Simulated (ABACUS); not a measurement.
**Electronic-structure run of RbCl (part 1 of 2)**

RbCl (2 atoms in the cell), computed with Kohn-Sham DFT of a periodic cell, LDA, PseudoDojo NC SR 0.4.1 LDA standard, no spin polarisation (ABACUS 3.10.1).

The structure derives from an entry of the Crystallography Open Database.

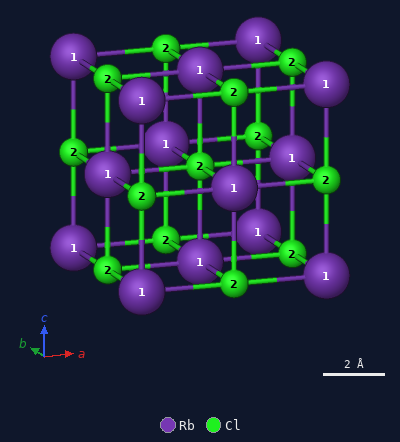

The input geometry (ball-and-stick view of the cell 4 times as large as that of the calculation, set on its symmetry axes, seen slightly off an axis; atoms are numbered from 1 in the order of the input). Near neighbours in the crystal (not all of them lie inside the picture): Rb has 6 Cl at 3.27 Å; Cl has 6 Rb at 3.27 Å.

### The input
```
INPUT_PARAMETERS
suffix              RbCl
calculation         scf
basis_type          pw
pseudo_dir          ./
latname             fcc
symmetry            1
dft_functional      pz
ecutwfc             57
pseudo_rcut         10
nspin               1
nbands              18
ks_solver           dav
smearing_method     fd
smearing_sigma      0.00367493
scf_thr             1e-08
scf_nmax            100
mixing_type         broyden
mixing_beta         0.7
cal_force           1
cal_stress          1
out_chg             1
kpar                4
```

### File STRU
```
ATOMIC_SPECIES
Rb 85.4678 Rb.upf
Cl 35.4500 Cl.upf

LATTICE_CONSTANT
12.3739266640

ATOMIC_POSITIONS
Direct

Rb
0.0
1
0.0000000000 0.0000000000 0.0000000000 1 1 1

Cl
0.0
1
0.5000000000 0.5000000000 0.5000000000 1 1 1
```

### File KPT
```
K_POINTS
0
Gamma
6 6 6 0 0 0
```

Run on 4 threads of Intel Xeon (Granite Rapids), 16 GiB of memory available, shared host.

Launch command:
```bash
OMP_NUM_THREADS=1 mpirun -np 4 abacus > log
```

### The program's output
```
ABACUS v3.10.1

               Atomic-orbital Based Ab-initio Computation at UStc

 ------------------------------------------------------------------------------------

 READING GENERAL INFORMATION
                           global_out_dir = OUT.RbCl/
                           global_in_card = INPUT
                               pseudo_dir = ./
                              orbital_dir =
                                    DSIZE = 4
                                    GSIZE = 1

 READING UNITCELL INFORMATION
                                    ntype = 2
                  lattice constant (Bohr) = 12.3739
              lattice constant (Angstrom) = 6.548

 READING ATOM TYPE 1
                               atom label = Rb
                      L=0, number of zeta = 1
                      L=1, number of zeta = 1
                      L=2, number of zeta = 1
             number of atom for this type = 1

 READING ATOM TYPE 2
                               atom label = Cl
                      L=0, number of zeta = 1
                      L=1, number of zeta = 1
                      L=2, number of zeta = 1
             number of atom for this type = 1

                        TOTAL ATOM NUMBER = 2
DIRECT COORDINATES
    atom                   x                   y                   z     mag                  vx                  vy                  vz
taud_Rb1            0.0000000000        0.0000000000        0.0000000000  0.0000        0.0000000000        0.0000000000        0.0000000000
taud_Cl1            0.5000000000        0.5000000000        0.5000000000  0.0000        0.0000000000        0.0000000000        0.0000000000

                          Volume (Bohr^3) = 473.656
                             Volume (A^3) = 70.1884

 Lattice vectors: (Cartesian coordinate: in unit of a_0)
                 -0.5                  +0                +0.5
                   +0                +0.5                +0.5
                 -0.5                +0.5                  +0
 Reciprocal vectors: (Cartesian coordinate: in unit of 2 pi/a_0)
                   -1                  -1                  +1
                   +1                  +1                  +1
                   -1                  +1                  -1
 The esolver type has been set to : ksdft_pw

                PAO radial cut off (Bohr) = 10

 Read in pseudopotential file is Rb.upf
                     pseudopotential type = NC
          exchange-correlation functional = SLAPWNOGXNOGC
                 nonlocal core correction = 1
                        valence electrons = 9
                                     lmax = 2
                           number of zeta = 3
                     number of projectors = 6
                           L of projector = 0
                           L of projector = 0
                           L of projector = 1
                           L of projector = 1
                           L of projector = 2
                           L of projector = 2
 XC functional updated to : pz
          exchange-correlation functional = PZ
                PAO radial cut off (Bohr) = 10

 Read in pseudopotential file is Cl.upf
                     pseudopotential type = NC
          exchange-correlation functional = SLAPWNOGXNOGC
                 nonlocal core correction = 1
                        valence electrons = 7
                                     lmax = 2
                           number of zeta = 2
                     number of projectors = 6
                           L of projector = 0
                           L of projector = 0
                           L of projector = 1
                           L of projector = 1
                           L of projector = 2
                           L of projector = 2
 XC functional updated to : pz
          exchange-correlation functional = PZ
     initial pseudo atomic orbital number = 9

 SETUP THE ELECTRONS NUMBER
            electron number of element Rb = 9
      total electron number of element Rb = 9
            electron number of element Cl = 7
      total electron number of element Cl = 7
            AUTOSET number of electrons:  = 16
                           occupied bands = 8
                                   NBANDS = 18
                                   NLOCAL = 18

%%%%%%%%%%%%%%%%%%%%%%%%%%%%%%%%%%%%%%%%%%%%%%%%%%%%%%%%%%%%%%%%%%%%%%%%%%%%%%%%%%%%%%%%%%%%%%%%%%%%%%%%%%
 Warning: the number of valence electrons in pseudopotential > 1 for Rb: [Kr] 5s1
 Pseudopotentials with additional electrons can yield (more) accurate outcomes, but may be less efficient.
 If you're confident that your chosen pseudopotential is appropriate, you can safely ignore this warning.
%%%%%%%%%%%%%%%%%%%%%%%%%%%%%%%%%%%%%%%%%%%%%%%%%%%%%%%%%%%%%%%%%%%%%%%%%%%%%%%%%%%%%%%%%%%%%%%%%%%%%%%%%%

 SETUP THE PLANE WAVE BASIS
 energy cutoff for charge/potential (unit:Ry) = 228
            fft grid for charge/potential = [ 45, 45, 45 ]
                        fft grid division = [ 1, 1, 1 ]
        big fft grid for charge/potential = [ 45, 45, 45 ]
                                     nbxx = 91125
                                     nrxx = 91125

 SETUP PLANE WAVES FOR CHARGE/POTENTIAL
                    number of plane waves = 27581
                         number of sticks = 1201

 PARALLEL PW FOR CHARGE/POTENTIAL
     PROC   COLUMNS(POT)             PW
        1           1201          27581
 --------------- sum -------------------
        1           1201          27581
                            number of |g| = 298
                                  max |g| = 884
                                  min |g| = 0

----------- Double Check Mixing Parameters Begin ------------
mixing_type: broyden
mixing_beta: 0.7
mixing_gg0: 1
mixing_gg0_min: 0.1
mixing_ndim: 8
----------- Double Check Mixing Parameters End ------------

 LATTICE VECTORS: (CARTESIAN COORDINATE: IN UNIT OF A0)
                 -0.5                  +0                +0.5
                   +0                +0.5                +0.5
                 -0.5                +0.5                  +0
                       right hand lattice = 1
                                   NORM_A = 0.707107
                                   NORM_B = 0.707107
                                   NORM_C = 0.707107
                           ALPHA (DEGREE) = 60
                           BETA  (DEGREE) = 60
                           GAMMA (DEGREE) = 60

 The lattice vectors have been changed (STRU_SIMPLE.cif)

(for optimal symmetric configuration:)
                             BRAVAIS TYPE = 3
                     BRAVAIS LATTICE NAME = 03. Cubic F (face-centered)
                                    ibrav = 3
                                    IBRAV = 3
                                  BRAVAIS = FACE CENTERED CUBIC
                       LATTICE CONSTANT A = 1
Original cell was already a primitive cell.
                        ROTATION MATRICES = 48
              PURE POINT GROUP OPERATIONS = 48
                   SPACE GROUP OPERATIONS = 48
                              POINT GROUP = O_h
               POINT GROUP IN SPACE GROUP = O_h

 SETUP K-POINTS
                                    nspin = 1
                   Input type of k points = Monkhorst-Pack(Gamma)
                                   nkstot = 216
                       right hand lattice = 1
(for reciprocal lattice: )
                             BRAVAIS TYPE = 2
                     BRAVAIS LATTICE NAME = 02. Cubic I (body-centered)
                                    ibrav = 2
                       right hand lattice = 1
(for k-lattice: )
                             BRAVAIS TYPE = 2
                     BRAVAIS LATTICE NAME = 02. Cubic I (body-centered)
                                    ibrav = 2
                       right hand lattice = 1
                        ROTATION MATRICES = 48
                               nkstot_ibz = 16
K-POINTS REDUCTION ACCORDING TO SYMMETRY
     IBZ    DIRECT_X    DIRECT_Y    DIRECT_Z  WEIGHT  ibz2bz
       1  0.00000000  0.00000000  0.00000000  0.0046       0
       2  0.16666667  0.16666667  0.16666667  0.0370       1
       3  0.33333333  0.33333333  0.33333333  0.0370       2
       4  0.50000000  0.50000000  0.50000000  0.0185       3
       5  0.16666667  0.16666667  0.00000000  0.0278       7
       6  0.33333333  0.33333333  0.16666667  0.1111       8
       7  0.50000000  0.50000000  0.33333333  0.1111       9
       8  0.50000000  0.33333333  0.33333333  0.1111      10
       9  0.33333333  0.16666667  0.16666667  0.0556      11
      10  0.33333333  0.33333333  0.00000000  0.0278      14
      11  0.50000000  0.50000000  0.16666667  0.1111      15
      12 -0.33333333  0.33333333  0.33333333  0.0556      16
      13  0.50000000  0.50000000  0.00000000  0.0139      21
      14  0.50000000  0.33333333  0.16666667  0.1111      51
      15  0.50000000  0.33333333 -0.33333333  0.1111      52
      16  0.50000000  0.33333333 -0.16666667  0.0556      58

                               nkstot now = 16
[... K-POINTS DIRECT COORDINATES: 16 rows ...]

           k-point number in this process = 4
       minimum distributed K point number = 4
[... stars of the k points ...]

[... K-POINTS CARTESIAN COORDINATES: 4 rows ...]

[... K-POINTS DIRECT COORDINATES: 4 rows ...]

 SETUP PLANE WAVES FOR WAVE FUNCTIONS
     energy cutoff for wavefunc (unit:Ry) = 57
              fft grid for wave functions = [ 45, 45, 45 ]
                    number of plane waves = 4015
                         number of sticks = 337

 PARALLEL PW FOR WAVE FUNCTIONS
     PROC   COLUMNS(POT)             PW
        1            337           4015
 --------------- sum -------------------
        1            337           4015

 SETUP NONLOCAL PSEUDOPOTENTIALS IN PLANE WAVE BASIS
 Rb non-local projectors:
 projector 1 L=0
 projector 2 L=0
 projector 3 L=1
 projector 4 L=1
 projector 5 L=2
 projector 6 L=2
 Cl non-local projectors:
 projector 1 L=0
 projector 2 L=0
 projector 3 L=1
 projector 4 L=1
 projector 5 L=2
 projector 6 L=2
      TOTAL NUMBER OF NONLOCAL PROJECTORS = 36

 Init Non-Local PseudoPotential table :
 Init Non-Local-Pseudopotential done.

                                     npwx = 3479

 Make real space PAO into reciprocal space.
       max mesh points in Pseudopotential = 1001
     dq(describe PAO in reciprocal space) = 0.01
                                    max q = 910

 number of pseudo atomic orbitals for Rb is 3
WARNING: norm of atomic wavefunction # 3 of atomic type Rb is 0.989921, renormalized

 number of pseudo atomic orbitals for Cl is 2

 -------------------------------------------
 SELF-CONSISTENT
 -------------------------------------------
                                 init_chg = atomic

 PW ALGORITHM --------------- ION=   1  ELEC=   1--------------------------------
 Notice: Threshold on eigenvalues was too large.
 hsover_error=0.16 > DRHO=0.0784256
 Origin diag ethr = 0.01
 New diag ethr = 0.00049016

 Density error is 0.0777666472598
                          Error Threshold = 0.000490159792951
```
